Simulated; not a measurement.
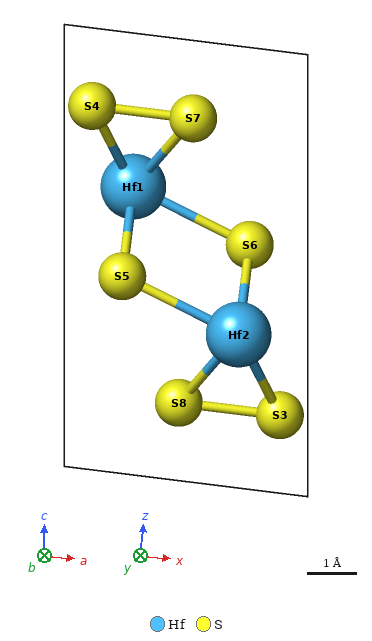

Crystalline HfS3 (P2_1/m): the cell is strained along z alone, with the atoms kept at their fractional coordinates. x, y and z are the Cartesian axes of the input. The picture shows the reference cell. A ball-and-stick model of the cell of the calculation, seen along the b axis.

Method: DFT PBEsol, scalar-relativistic, plane waves, PAW. Settings: plane-wave cutoff 420 eV; k-point mesh 6 × 8 × 4; occupations gaussian; smearing width 0.05 eV; no spin polarisation. Energies (free energies at the smearing named) are counted from the relaxed crystal.

Input
```yaml
crystal:
  lattice:
    - [5.0389387054, 0.0, 0.0177600529]
    - [0.0, 3.5680042011, 0.0]
    - [-1.152108055, 0.0, 9.0059163061]
  atoms:
    - { symbol: Hf, position: [0.2838760623, 0.75, 0.6526329079] }
    - { symbol: Hf, position: [0.7161239377, 0.25, 0.3473670921] }
    - { symbol: S, position: [0.88567241, 0.75, 0.1765573108] }
    - { symbol: S, position: [0.11432759, 0.25, 0.8234426892] }
    - { symbol: S, position: [0.2381557431, 0.25, 0.446670725] }
    - { symbol: S, position: [0.7618442569, 0.75, 0.553329275] }
    - { symbol: S, position: [0.5294644447, 0.25, 0.8237465051] }
    - { symbol: S, position: [0.4705355553, 0.75, 0.1762534949] }
basis:
  ecutwfc: 420
kpoints:
  mp_grid: { grid: [6, 8, 4] }
hamiltonian:
  xc: pbesol
scf:
  occupations: { method: gaussian, width: 0.05 }
output:
  forces: true
  stress: true
  eigenvalues: true
  write_density: true
  write_potential: true
  elf: true
  volumetric_format: npy
```

Run as
```bash
dft run input.yaml --threads 2 --pin off --max-ram 5120MiB --backend cpu --events-out ev --progress --plain --runs-dir out
```

Question: Give the energy at each point (the strain: −0.1500, −0.1125, −0.0750, −0.0375, 0.0000, 0.0375, 0.0750, 0.1125, 0.1312, 0.1500).

Answer:
```
 strain  ΔE (meV/atom)
−0.1500          277.4
−0.1125          147.6
−0.0750           62.1
−0.0375           14.7
 0.0000            0.0
 0.0375           13.3
 0.0750           50.6
 0.1125          108.4
 0.1312          143.8
 0.1500          183.4
```

The lowest computed point lies at the strain 0.00 (0.0 meV/atom). The end points stand at 277.4 meV/atom (−0.15) and 183.4 meV/atom (0.15). The distortion keeps the space group P2_1/m. At the strain −0.15 the cell of the drawing goes c 9.079 → 7.741 Å, β 97.1° → 98.4°.

The computed profile:

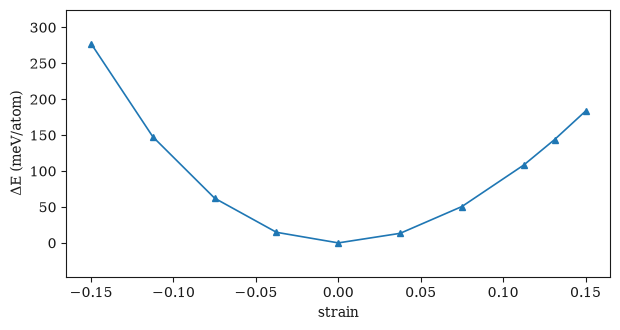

Limits of the set-up: without a dispersion correction the spacing of layers or molecules that only dispersion holds together is unreliable.

Cost: 10 of the runs behind this (PBEsol single point; inputs of 8 atoms) needed 17 to 28 s of wall time each (median 20 s), on 2 threads of Arm Neoverse V1. The hosts were shared with other jobs. The program was a development build.
